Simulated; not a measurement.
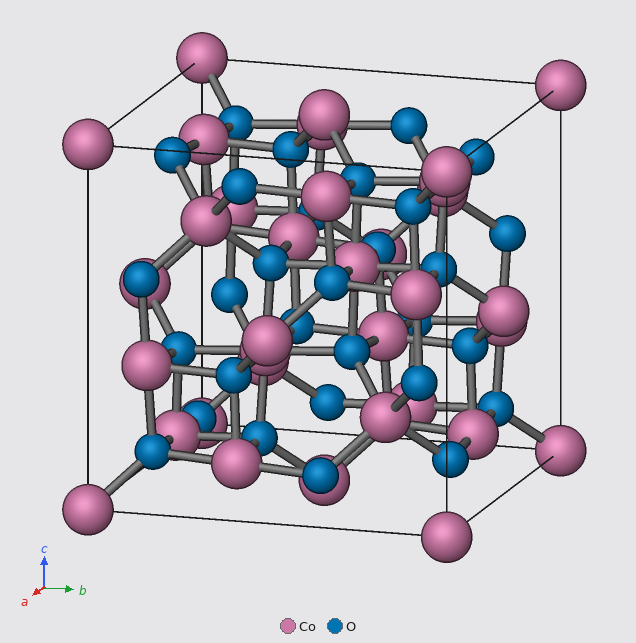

Structure drawing (ball-and-stick), viewed slightly off an axis. The conventional unit cell is drawn as a box.

Unit-cell dimensions: a = 7.98 Å, b = 7.98 Å, c = 7.98 Å, α = 90.00°, β = 90.00°, γ = 90.00°.

Connected in the drawing: Co–O up to 2.40 Å (cut-off distances).

The composition is Co$_{3}$O$_{4}$.

**What kind of lattice is this?**

Face-centred cubic.

**What does the coordination shell of O look like?**

Each O has four Co in a distorted tetrahedral arrangement at about 1.9 Å.

**How do the bonded atoms link up through the crystal?**

The bonds build a three-dimensional framework.

The structure comes from a structure listed in the Materials Project. The geometry comes from a coarse first relaxation with DFT PBEsol, scalar-relativistic, plane waves, PAW.

The PBEsol cell relaxation behind this (14 atoms in its input) took 1.9 min on 4 threads of virtual AMD Turin (Zen 5), with a peak memory of 1 GiB. The host was shared, and the program was a development build.
